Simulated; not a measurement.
## Run report: OsO$_{2}$, single-point calculation

- system: OsO$_{2}$ (P4₂/mnm, 6 atoms in the cell)
- method: DFT, PBE, PAW, plane waves, scalar-relativistic, spin-polarised

The structure derives from an entry of the Crystallography Open Database. It belongs to a series of runs on one base structure; here: opposed moments +-, plain SCF. Figures and captions count atoms from 1; the log counts them from 0 in places.

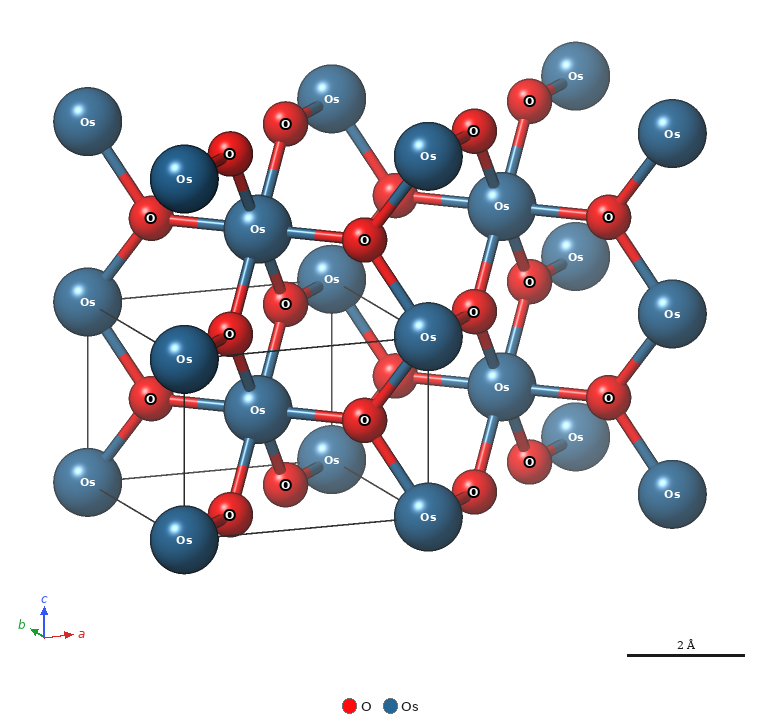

The input geometry (ball-and-stick view of the cell of the calculation, repeated 2 × 1 × 2, seen slightly off an axis). An atom can appear more than once, as a periodic image.

## Input
```yaml
crystal:
  lattice:
    - [4.519, 0.0, 0.0]
    - [0.0, 4.519, 0.0]
    - [0.0, 0.0, 3.196]
  atoms:
    - { symbol: O, position: [0.313, 0.313, 0.0] }
    - { symbol: O, position: [0.187, 0.813, 0.5] }
    - { symbol: O, position: [0.687, 0.687, 0.0] }
    - { symbol: O, position: [0.813, 0.187, 0.5] }
    - { symbol: Os, position: [0.0, 0.0, 0.0], spin: 2.0 }
    - { symbol: Os, position: [0.5, 0.5, 0.5], spin: -2.0 }
magnetization:
  spin_polarized: true
hamiltonian:
  xc: pbe
  pseudopotentials: { kind: paw }
basis:
  ecutwfc: 420
kpoints:
  mp_grid: { grid: [5, 5, 7] }
scf:
  occupations: { method: fermi_dirac, width: 0.03 }
  lower_state_search: "off"
output:
  forces: true
  stress: true
```

Machine: 2 threads of Arm Neoverse V2, 112 GiB of memory available, shared host.

Command:
```bash
dft run input.yaml --threads 2 --pin off --max-ram 5120MiB --backend cpu --events-out ev --progress --plain --runs-dir out
```

## Output
```
Engine: dft, aarch64-unknown-linux-gnu
Pseudopotentials: kind: paw
Pseudopotential: O, paw, valence charge 6, recommended cutoff 420 eV (normal), O.paw
Pseudopotential: Os, paw, valence charge 16, recommended cutoff 420 eV (normal), Os.paw
Functional definition: PBE
  parameter kappa = 0.804
  parameter beta = 0.06672455060314922
  exchange = pbe_x(kappa = kappa, mu = beta*pi^2/3)
  correlation = pbe_c(beta = beta)
Crystal: 6 atoms, lattice volume = 65.267 Å³
Basis set: ecut = 420 eV, 1275 PW (Γ), exchange–correlation on 64×64×48 points (8 copies of the dense FFT grid, shifted against one another)
Bands: 36, of which v1, the nominal top of the filled ones, is band 28 counted from 1 (27 counted from 0)
Symmetry: 8 space group operations
Space group: Cmmm (ITA 65), of the structure as read, at distance tolerance 4.0e-5 Å
Magnetic group: BNS 136.498 (UNI 1158), of the structure as read, at distance tolerance 4.0e-5 Å
k-points: 36 of 175
Non-local potential: O, projectors of the file, l = 0: 2, l = 1: 2, l = 2: 1
Non-local potential: Os, projectors of the file, l = 0: 3, l = 1: 2, l = 2: 2, l = 3: 1
PAW form: soft (Blöchl's): semilocal exchange-correlation on the pseudo side does not see the compensation charge
PAW one-centre angular grid: O, 110 points (default); XC on 64 Gauss nodes
PAW one-centre angular grid: Os, 590 points (default); XC on 64 Gauss nodes
Initial density: superposition of atomic densities (chi_scale 0.1, normalization cell, long waves kept (reshape's long-wave potential 0.00 eV rms))
Starting moments: Σ|m| = 4 μB on 2 of 6 sites
Starting magnetic order: altermagnet, d-wave, planar spin-momentum locking; spin-degenerate planes through Γ normal to [0 1 0], [1 0 0] of the run's lattice
Initial wavefunctions: pseudopotential atomic-orbital guess
Functional: x = pbe(κ = 0.804, μ = 0.2195149727645171), c = pbe(β = 0.06672455060314922)
iter 1 solved again at ethr=2.81e-3 eV; its pass at ethr=3.10e-3 eV (dr2=1.57e0 eV) is discarded
SCF iter   1: F=—  HF=-25033.876390 eV  |F-HF|=—  |Δ(HF+E_count)|=         —  Δρ=6.75e-2 (↑6.75e-2 ↓6.75e-2)  dr2=1.57e0  dr2_m=1.83e0  M=0.000 μB ∫|m|=1.687 μB  β_m=0.30  ethr=2.81e-3  ⟨swp⟩=1.0  Hψ=12441  notcnv=0
preconditioner: auto → Kerker (q_TF=auto, 2.660 Å⁻¹)  [metal: Δε(μ)=0.022 eV  Ē_g=11.943 eV  σ=0.030 eV  W_gap=0.18  n_scr=18 (ndim 8)  ℏωp=29.1 eV  f_vac=0.000  D(μ)=4.61/eV (n_scr^D=46)]
spin=Collinear: Kerker preconditioning applied to the charge; magnetization (m = ρ↑ − ρ↓) channel mixes plain (no charge-response kernel on spin).
SCF iter   2: F=—  HF=-25034.005115 eV  |F-HF|=—  |Δ(HF+E_count)|=   1.29e-1  Δρ=5.03e-2 (↑5.03e-2 ↓5.03e-2)  dr2=8.89e-1  dr2_m=1.03e0  M=0.000 μB ∫|m|=1.503 μB  β_m=0.30  ethr=2.81e-3  ⟨swp⟩=1.2  Hψ=2603  notcnv=0
SCF iter   3: F=—  HF=-25034.033686 eV  |F-HF|=—  |Δ(HF+E_count)|=   2.86e-2  Δρ=3.03e-2 (↑3.02e-2 ↓3.03e-2)  dr2=6.44e-2  dr2_m=5.30e-1  M=-0.000 μB ∫|m|=1.455 μB  β_m=0.30  ethr=1.59e-3  ⟨swp⟩=3.0  Hψ=5456  notcnv=0  defer=116
SCF iter   4: F=—  HF=-25034.106763 eV  |F-HF|=—  |Δ(HF+E_count)|=   7.31e-2  Δρ=2.35e-2 (↑2.35e-2 ↓2.34e-2)  dr2=2.68e-2  dr2_m=3.23e-1  M=0.000 μB ∫|m|=1.285 μB  β_m=0.30  ethr=1.15e-4  ⟨swp⟩=2.2  Hψ=3430  notcnv=0  defer=118
SCF iter   5: F=—  HF=-25034.155212 eV  |F-HF|=—  |Δ(HF+E_count)|=   4.84e-2  Δρ=1.83e-2 (↑1.83e-2 ↓1.83e-2)  dr2=1.13e-2  dr2_m=1.97e-1  M=-0.000 μB ∫|m|=1.157 μB  β_m=0.30  ethr=4.78e-5  ⟨swp⟩=2.0  Hψ=2906  notcnv=0  defer=118
SCF iter   6: F=—  HF=-25034.187348 eV  |F-HF|=—  |Δ(HF+E_count)|=   3.21e-2  Δρ=1.43e-2 (↑1.43e-2 ↓1.43e-2)  dr2=1.61e-3  dr2_m=1.21e-1  M=0.000 μB ∫|m|=1.056 μB  β_m=0.30  ethr=2.01e-5  ⟨swp⟩=2.0  Hψ=4210  notcnv=0  defer=118
SCF iter   7: F=—  HF=-25034.206902 eV  |F-HF|=—  |Δ(HF+E_count)|=   1.96e-2  Δρ=1.14e-2 (↑1.14e-2 ↓1.14e-2)  dr2=9.24e-4  dr2_m=7.79e-2  M=-0.000 μB ∫|m|=0.963 μB  β_m=0.30  ethr=2.87e-6  ⟨swp⟩=2.1  Hψ=3796  notcnv=0  defer=118
SCF iter   8: F=—  HF=-25034.220022 eV  |F-HF|=—  |Δ(HF+E_count)|=   1.31e-2  Δρ=9.20e-3 (↑9.20e-3 ↓9.18e-3)  dr2=1.48e-4  dr2_m=5.04e-2  M=0.000 μB ∫|m|=0.888 μB  β_m=0.30  ethr=1.65e-6  ⟨swp⟩=2.3  Hψ=4340  notcnv=0  defer=118
Mixer restart at iter 8: flushing history
spin-set hold released at iteration 8 (site moments contracting): the magnetisation degrees of freedom join the quasi-Newton model from the next iteration; the mixer history was flushed
SCF iter   9: F=—  HF=-25034.229194 eV  |F-HF|=—  |Δ(HF+E_count)|=   9.17e-3  Δρ=7.56e-3 (↑7.55e-3 ↓7.56e-3)  dr2=2.15e-4  dr2_m=3.40e-2  M=-0.000 μB ∫|m|=0.820 μB  β_m=0.50  ethr=2.65e-7  ⟨swp⟩=2.1  Hψ=4349  notcnv=0  defer=118
SCF iter  10: F=—  HF=-25034.251491 eV  |F-HF|=—  |Δ(HF+E_count)|=   2.23e-2  Δρ=3.13e-3 (↑3.13e-3 ↓2.88e-3)  dr2=2.87e-4  dr2_m=5.30e-3  M=0.003 μB ∫|m|=0.546 μB  β_m=0.82  ethr=2.65e-7  ⟨swp⟩=3.0  Hψ=5883  notcnv=0  defer=118
SCF iter  11: F=—  HF=-25034.261070 eV  |F-HF|=—  |Δ(HF+E_count)|=   9.58e-3  Δρ=2.45e-3 (↑7.27e-4 ↓2.45e-3)  dr2=8.85e-3  dr2_m=9.94e-4  M=-0.016 μB ∫|m|=0.272 μB  β_m=0.71  ethr=2.65e-7  ⟨swp⟩=3.1  Hψ=6132  notcnv=0  defer=118
SCF iter  12: F=—  HF=-25034.261501 eV  |F-HF|=—  |Δ(HF+E_count)|=   4.31e-4  Δρ=1.62e-3 (↑1.62e-3 ↓4.84e-4)  dr2=3.09e-3  dr2_m=5.45e-4  M=0.010 μB ∫|m|=0.227 μB  β_m=0.72  ethr=2.65e-7  ⟨swp⟩=2.4  Hψ=4704  notcnv=0  defer=118
SCF iter  13: F=—  HF=-25034.262634 eV  |F-HF|=—  |Δ(HF+E_count)|=   1.13e-3  Δρ=5.41e-4 (↑5.41e-4 ↓4.75e-4)  dr2=2.66e-4  dr2_m=8.86e-5  M=0.001 μB ∫|m|=0.113 μB  β_m=0.63  ethr=2.65e-7  ⟨swp⟩=2.5  Hψ=4669  notcnv=0  defer=118
SCF iter  14: F=—  HF=-25034.262764 eV  |F-HF|=—  |Δ(HF+E_count)|=   1.30e-4  Δρ=3.23e-4 (↑3.20e-4 ↓3.23e-4)  dr2=2.11e-5  dr2_m=5.43e-5  M=0.000 μB ∫|m|=0.063 μB  β_m=0.81  ethr=2.65e-7  ⟨swp⟩=2.0  Hψ=4506  notcnv=0  defer=118
SCF iter  15: F=—  HF=-25034.262818 eV  |F-HF|=—  |Δ(HF+E_count)|=   5.34e-5  Δρ=2.10e-4 (↑2.10e-4 ↓1.99e-4)  dr2=9.95e-6  dr2_m=1.94e-5  M=0.000 μB ∫|m|=0.052 μB  β_m=0.91  ethr=3.77e-8  ⟨swp⟩=2.0  Hψ=4459  notcnv=0  defer=118
SCF iter  16: F=—  HF=-25034.262869 eV  |F-HF|=—  |Δ(HF+E_count)|=   5.19e-5  Δρ=9.52e-5 (↑9.52e-5 ↓9.17e-5)  dr2=2.01e-6  dr2_m=4.01e-6  M=0.000 μB ∫|m|=0.018 μB  β_m=0.92  ethr=1.78e-8  ⟨swp⟩=2.7  Hψ=4585  notcnv=0  defer=118
SCF iter  17: F=—  HF=-25034.262878 eV  |F-HF|=—  |Δ(HF+E_count)|=   8.58e-6  Δρ=3.57e-5 (↑3.39e-5 ↓3.57e-5)  dr2=4.55e-7  dr2_m=4.86e-7  M=0.000 μB ∫|m|=0.006 μB  β_m=0.96  ethr=3.59e-9  ⟨swp⟩=2.3  Hψ=4563  notcnv=0  defer=118
SCF iter  18: F=—  HF=-25034.262879 eV  |F-HF|=—  |Δ(HF+E_count)|=   1.09e-6  Δρ=1.24e-5 (↑1.24e-5 ↓1.06e-5)  dr2=1.12e-7  dr2_m=3.78e-8  M=0.000 μB ∫|m|=0.002 μB  β_m=0.93  ethr=8.13e-10  ⟨swp⟩=2.0  Hψ=4501  notcnv=0  defer=118
iter 19 did not close the SCF: its close was put off for a magnetic moment that had not settled (scf_convergence_deferred on its scf_iter line)
SCF iter  19: F=-25034.262879 eV  HF=-25034.262879 eV  |F-HF|=2.34e-8  |Δ(HF+E_count)|=   8.71e-8  Δρ=4.40e-6 (↑4.40e-6 ↓3.49e-6)  dr2=3.07e-8  dr2_m=4.72e-10  M=0.000 μB ∫|m|=0.000 μB  β_m=0.81  ethr=1.79e-10  ⟨swp⟩=4.0  Hψ=8022  notcnv=0
iter 20 did not close the SCF: its close was put off for a magnetic moment that had not settled (scf_convergence_deferred on its scf_iter line)
SCF iter  20: F=-25034.262879 eV  HF=-25034.262879 eV  |F-HF|=1.24e-10  |Δ(HF+E_count)|=   3.97e-9  Δρ=7.38e-7 (↑7.38e-7 ↓7.29e-7)  dr2=1.09e-9  dr2_m=1.09e-10  M=0.000 μB ∫|m|=0.000 μB  β_m=0.90  ethr=5.49e-11  ⟨swp⟩=1.8  Hψ=7491  notcnv=0
SCF iter  21: F=-25034.262879 eV  HF=-25034.262879 eV  |F-HF|=3.97e-9  |Δ(HF+E_count)|=  7.20e-10  Δρ=8.78e-7 (↑8.65e-7 ↓8.78e-7)  dr2=4.43e-9  dr2_m=1.83e-11  M=0.000 μB ∫|m|=0.000 μB  ethr=1.95e-12  ⟨swp⟩=1.0  Hψ=6840  notcnv=0
WARN: the starting moments were not kept: the SCF closed with an absolute magnetisation of 4.0e-5 μB, where they sum to 4 μB in size (2 sites). That is at most 0.1 of that sum. Measured as dr2_m measures the in/out step, that magnetisation stands 3.0e-10 eV from none, at or under the dr2_threshold of 1.0e-7 eV: it is no larger than a step whose dr2_m would equal this threshold. The system may hold no moment; this SCF shows only that its start led to no more than that. To try another start: raise the starting moments (crystal.atoms[].spin, magnetization.per_species, magnetization.initial_magnetization, or on a non-collinear deck that types none of these the spinor_matrix: blocks that start its atoms; where the total moment is fixed, keep their sum and leave initial_magnetization as it is; typed ones take the place of any that the run laid by itself, positive ones on a crystal's lanthanoids without a Hubbard term where scf.initial_density.shell_occupations: [] is typed) or, if the notice of its spin-set hold's release reads "site moments contracting" or "site moments show no strong build", lengthen the hold (scf.mixing.spin_hold: { on: { confirm: 4 } }). Each may lead to a state that holds a moment. A second SCF, from the converged charge density, with the starting moments and any scf.initial_density.shell_occupations laid on it anew, would have followed, and was not run: the deck does not ask for one (magnetization.retry_lost_moments is false, the default). To let it run, set magnetization.retry_lost_moments: true and run the deck again, where that key's refused combinations let it; where memory then withholds it, that run's warning says so.
SCF 1 converged in 21 iterations: F = -25034.262879 eV  dr2 = 4.43e-9
  greatest PAW one-centre occupation: 1.000 electrons in one spin orbital (limit 2), on the Os atom at site 4 (counted from 0), in its partial waves of l = 0
```

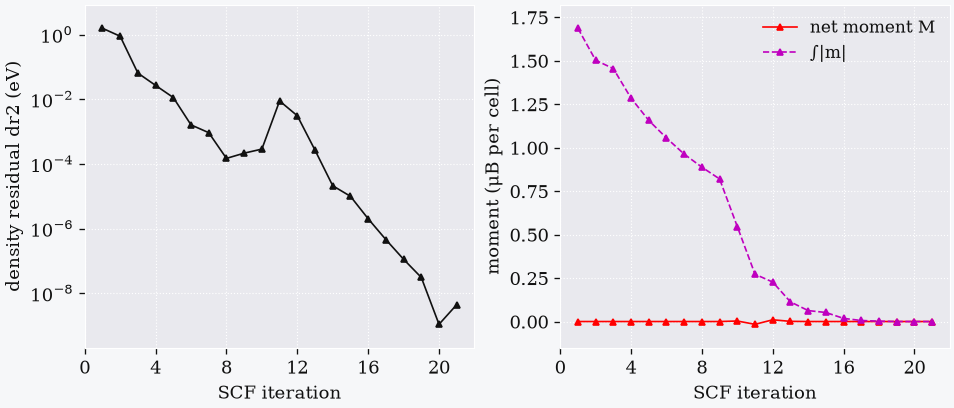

Convergence of the self-consistent field: density residual dr2 and magnetic moment against the SCF iteration. The residual falls unevenly and jumps up by a factor of two or more 2 times on the way down. The net moment stays at 0.0 μB per cell, and ∫|m| falls to zero.

```
SCF converged after 21 iterations
Magnetization: 0.0000 μB (28.0000 up, 28.0000 down)
Absolute magnetization: 0.0000 μB (∫|ρ↑−ρ↓|, with the PAW one-centre terms)
Spin contamination: 0.0000 ħ² per cell (⟨S²⟩ above its minimum at these occupations)
Per-site moments (μB) at R_I (Å): [(1.4301229286514732e-6, 0.8231244111214677), (1.978184703577646e-6, 0.8231244111214677), (1.4301229285303807e-6, 0.8231244111214677), (1.9781847034969323e-6, 0.8231244111214677), (1.1204993857069853e-5, 0.8231244111214677), (8.70784939584058e-6, 0.8231244111214677)]
Free energy (F): -25034.262879 eV
Harris-Foulkes:  -25034.262879 eV  (|F-HF|=3.97e-9)
Internal energy: -25034.248707 eV  (E = F + TS)
E sigma→0 (E₀):  -25034.255793 eV
Entropy (-TS):   -0.014173 eV (-2.362 meV/atom)
Fermi energy:    14.088473 eV
--- Per-component energies (eV) ---
  E_band       = -418.063649
  E_kinetic    = 1821.646377
  E_local      = -3820.592117  (includes V_loc(G=0)·N_el)
  E_nonlocal   = 189.068190
  E_hartree    = 1444.807160
  E_xc         = -822.504742
  E_vxc        = -936.773223  (∫ρ·V_xc dr)
  E_paw        = -18655.604704  (= ΣΔE_a)
  E_vpaw       = -561.037386  (= ΣTr[D̂ρ^β])
  E_aug_tail   = 0.009785  (compensation charges beyond the density's cutoff)
  E_ewald      = -5191.078656
  E_smearing   = -0.014173  (= −TS)
  E_closure    = 0.000000  (closes the sum)
  Σ components = -25034.262879   (vs F -25034.262879, Δ=0.00e0)
--- Forces (eV/Å), atoms counted from 1 ---
  atom   1  O     -0.57482626    -0.57482626     0.00000000
  atom   2  O      0.57486556    -0.57486556     0.00000000
  atom   3  O      0.57482626     0.57482626     0.00000000
  atom   4  O     -0.57486556     0.57486556     0.00000000
  atom   5  Os    -0.00000000    -0.00000000     0.00000000
  atom   6  Os     0.00000000     0.00000000     0.00000000
  max |Σ_I F_I| component: 2.22e-16 eV/Å
--- Stress (GPa, compression-positive) ---
       -1.366774       0.000033       0.000000
        0.000033      -1.366774       0.000000
        0.000000       0.000000       4.766696
  P = ⅓ Tr σ = 0.6777 GPa (6.777 kbar)
```

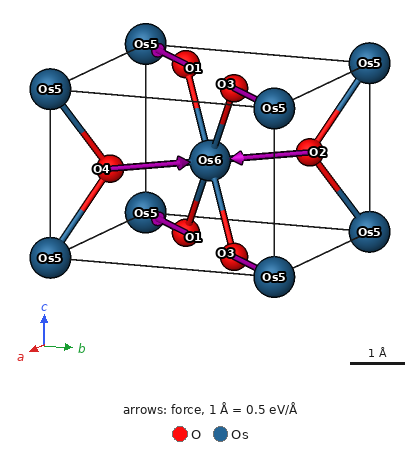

Forces on the atoms as pink arrows (ball-and-stick view of the cell of the calculation, seen slightly off an axis; atoms are numbered from 1 in the order of the input). The largest act on all 4 O atoms (0.81 eV/Å). The geometry is not a stationary point of this energy.

## Summary

```tsv
quantity	value
outcome	converged
space group (tolerance 0.01 Å)	P4₂/mnm (136)
electrons treated	56
free energy	−25034.2629 eV
Fermi energy	14.088 eV
net moment of the cell	0.00 μB
integrated absolute moment	0.00 μB
pressure	0.68 GPa
largest force (length of the vector)	0.813 eV/Å
wall time	9.4 s (CPU time 19 s)
peak memory	0.41 GiB
```

## Remarks

Warnings of the run: some starting moments were not kept. Spin–orbit coupling is left out, which matters for Os.
